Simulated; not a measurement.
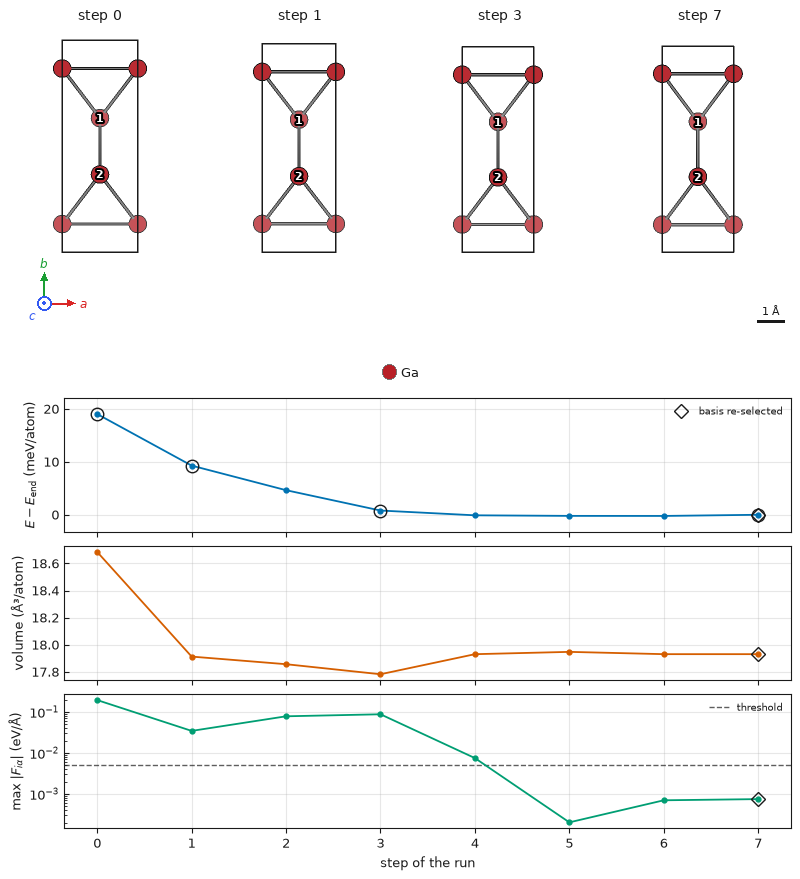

Frames of a relaxation of a crystal of Ga (set up in Cmcm), marked on the history of the run. A ball-and-stick model of the conventional cell (2 times the calculation's cell), seen along the c axis. Lengths and directions refer to the drawn axes.

The calculation used an electronic-structure code, DFT PBEsol, scalar-relativistic, plane waves, PAW. Set-up: plane-wave cutoff 420 eV; k-point mesh 16 × 16 × 14; occupations gaussian; smearing width 0.1 eV; no spin polarisation; cell and atoms relaxed; force threshold 0.005 eV/Å; at most 80 steps.

> What happens along the run?

The largest moves relative to the cell, 0.007 Å, are those of Ga1 and Ga2. Ga1 goes along +b. The drawn cell changes as follows: a 2.900 → 2.738 Å (−5.6 %), b 8.130 → 7.905 Å (−2.8 %), c 3.170 → 3.314 Å (+4.5 %); the volume changes by −4.0 %. Some distances before and after: Ga1–Ga1 2.900 → 2.738 Å, Ga1–Ga2 2.869 → 2.827 Å, Ga1–Ga2 (another image) 2.681 → 2.688 Å. The space group stays Cmcm (No. 63). The energy falls by 19.0 meV per atom in 6 accepted moves (7 points after the start). Largest force component: 0.2 eV/Å at the start, 0.00075 eV/Å at the end. Pressure: −1.91 GPa at the start and 0.01 GPa at the end. The SCF was repeated once at an unchanged geometry on a basis and grid sized afresh for the cell, which shifted the energy by 0.2 meV per atom at most. Energy changes below include the shifts from bases selected anew. From step 0 to 1: Ga atoms move most (0.02 Å), volume −4.1 %, energy −9.7 meV per atom. From step 1 to 3: volume −0.7 %, energy −8.5 meV per atom. From step 3 to 7: volume +0.8 %, energy −0.8 meV per atom.

A run of the PBEsol cell relaxation behind this (2 atoms in its input) took 3.5 min of wall time on one thread of Arm Neoverse V1, with a peak memory of 0.6 GiB. Command: `dft run input.yaml --threads 1 --pin off --max-ram 2560MiB --backend cpu --events-out ev --progress --plain --runs-dir out`. The host was shared with other jobs. The program was a development build.
